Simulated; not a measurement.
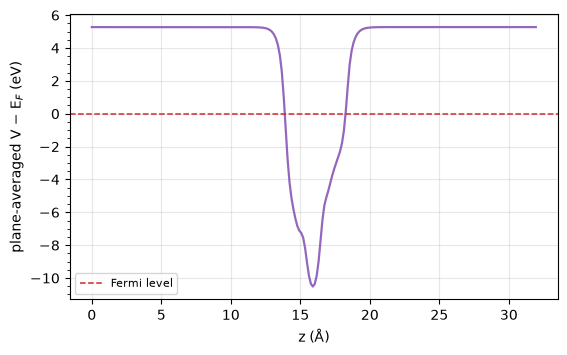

*HfSeS (slab). Plane average of the electrostatic potential energy of an electron across the slab.*

Method: DFT PBE+D3(BJ), spin-orbit coupling, plane waves, PAW.

> How far above the Fermi level of the calculation is the vacuum level?

5.3 eV. The slab has a gap, so the Fermi level lies inside it and this isn't a work function in the metallic sense.

> How thick is the slab, and how wide the vacuum?

The outermost nuclei are 3.0 Å apart, in 3 atomic planes; the empty part of the cell is 29.0 Å wide.

The PBE+D3(BJ) single point with spin-orbit coupling behind this (3 atoms in its input) took 2.4 min (wall time) on 2 threads (processor not recorded). The program was a development build.
